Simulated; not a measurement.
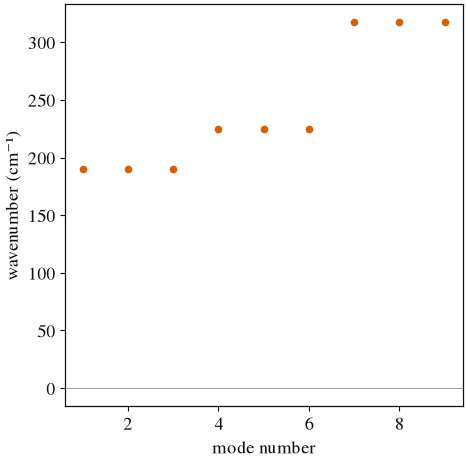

Method: harmonic phonon frequencies at the zone centre with atoms at rest in the given cell, without the long-range term of polar modes, the three translations left out, imaginary frequencies are negative; plane waves with PAW datasets, Γ-centred k mesh. Level: PBE, no spin polarisation.

- wave cutoff: 420 eV
- k mesh: 14×14×14
- occupations: Fermi–Dirac
- smearing width: 0.15 eV
- pressure: 0 GPa
- phonon method: linear response

Starting cell:
```
CELL_PARAMETERS angstrom
3.50848 0.00000 0.00000
0.00000 3.50848 0.00000
0.00000 0.00000 3.50848
ATOMIC_POSITIONS crystal
Si 0.00000 0.00000 0.00000
Ni 0.00000 0.50000 0.50000
Ni 0.50000 0.00000 0.50000
Ni 0.50000 0.50000 0.00000
```

Zone-centre optical phonon frequencies (the three acoustic modes are left out) for SiNi₃, space group Pm-3m (No. 221).

No frequency is imaginary, so the structure is stable to these displacements (zone-boundary modes weren't tested here). The highest mode lies at 317.3 cm⁻¹. The optical modes lie at 190.4 (×3), 224.6 (×3), 317.3 (×3) cm⁻¹.

Caveats: metal sensitive to the k mesh; no spin polarisation, a magnetic state may lie lower.

The PBE phonon run behind this took 15 min on one thread of Intel Xeon at 2.5 GHz (Skylake/Cascade Lake), with a peak memory of 2 GiB. Command: `dft run input.yaml --threads 1 --pin off --max-ram 2560MiB --backend cpu --events-out ev --progress --plain --runs-dir out`. The host was shared, so the time is rough. The program was a development build.
